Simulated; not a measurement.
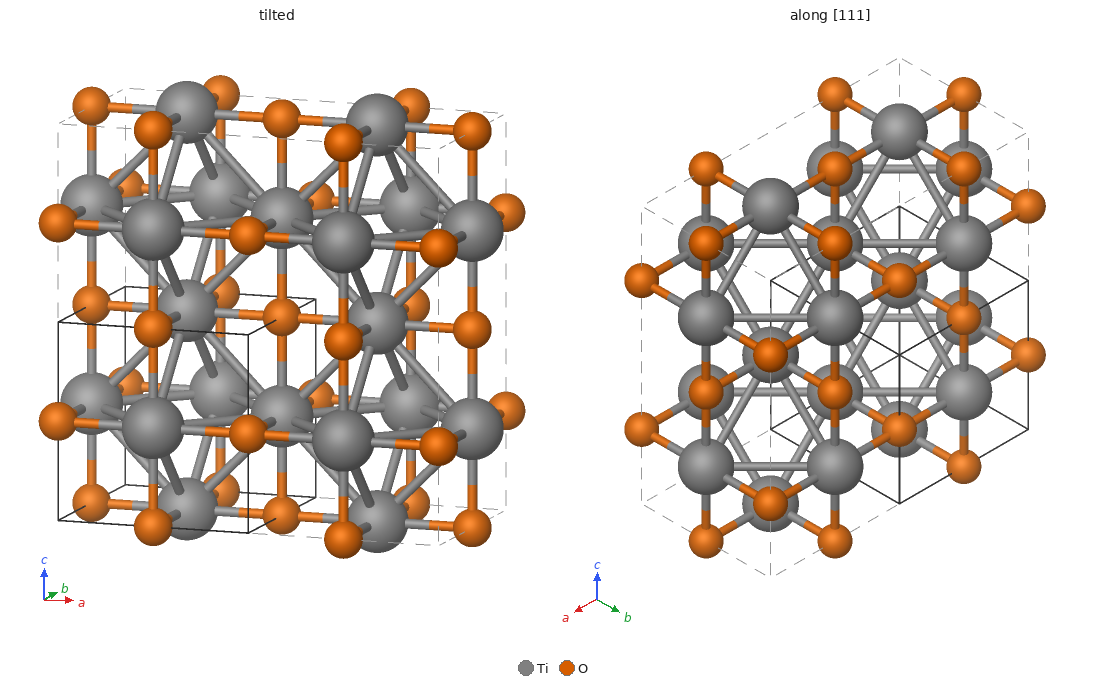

View slightly off an axis and along [111], drawn as a ball-and-stick model. A 2×1×2 array of cells is drawn; the conventional unit cell has the solid edges. Cell: a = 4.087 Å, b = 4.087 Å, c = 4.087 Å, α = 90.00°, β = 90.00°, γ = 90.00°.

Chemical formula TiO. The lattice is primitive cubic and the space group Pm-3m (No. 221). Atoms per cell: 6 (3 Ti, 3 O). With all contacts inside bonding distance counted, the coordination numbers are Ti 12 and O 4.

The model was built from a structure listed in the Materials Project. Earlier steps of the study, as a rule a relaxation of our own, may have changed the cell and positions, so they can lie some per cent off the listed ones. A calculation with the program used it as input.

The r2SCAN+U single point behind this (6 atoms in its input) took 49 s (wall time) on one thread of Intel Xeon at 2.5 GHz (Skylake/Cascade Lake), with a peak memory of 0.67 GiB. The host was shared, and the program was a development build.
